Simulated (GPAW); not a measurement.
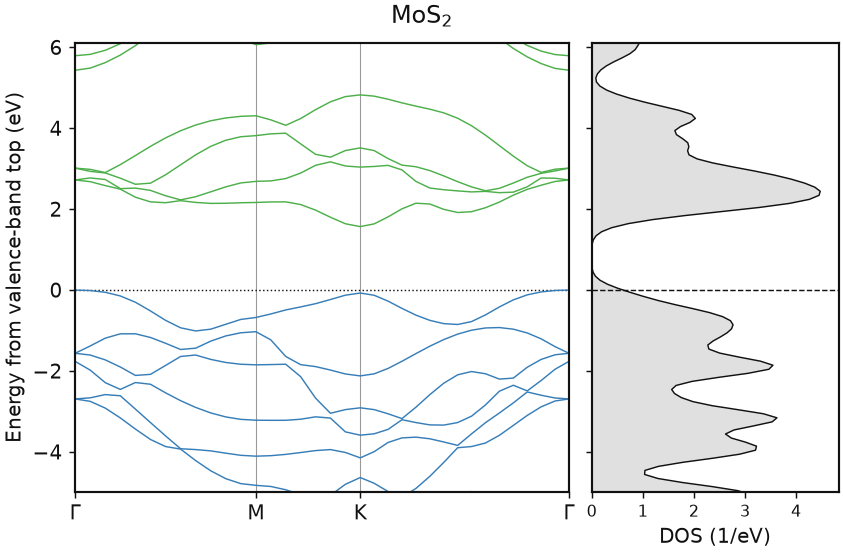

Band structure and density of states. Energies are counted from the top of the valence band. The DOS curve is built from the levels of the k mesh with Gaussians 0.55 eV wide, which also blur the band edges; ripples of that width can come from the mesh.

Calculation on a single 1H layer of MoS2, 3 atoms in the cell.

GPAW 26.7.0; PBEsol, PAW data sets generated in the run's folder for this functional, no spin polarisation, no spin-orbit coupling, 8×8×2 k mesh, 600 eV cutoff.

> Is there a gap? Give its size, its kind and where the band edges lie.

The bands leave a gap. The gap along this path is 1.57 eV and indirect, from the valence-band top at Γ to the conduction-band bottom at K; the smallest direct gap is 1.64 eV, at K. At K the top valence band lies only 0.07 eV lower.

> How many bands meet at the valence-band top?

The top valence level at Γ is a single band, not degenerate (spin aside).

> How much do the top valence band and the lowest conduction band disperse along the path?

The top valence band spans 1.0 eV and the lowest conduction band 1.2 eV.

> What are the direct gaps at Γ, M and K?

The direct gaps are 2.72 eV at Γ, 2.84 eV at M and 1.64 eV at K.

Spin-orbit coupling is left out, which matters for Mo. The measured monolayer has a direct gap at K; the cell width and spin-orbit coupling decide how near Γ comes to the top. LDA, GGA and most meta-GGA functionals understate gaps.

Time and hardware: the PBEsol band structure behind this (3 atoms in its input) needed 2.5 min (wall time) on one thread of Intel Xeon Platinum 8559C (Emerald Rapids). The host was shared, so the time is rough.
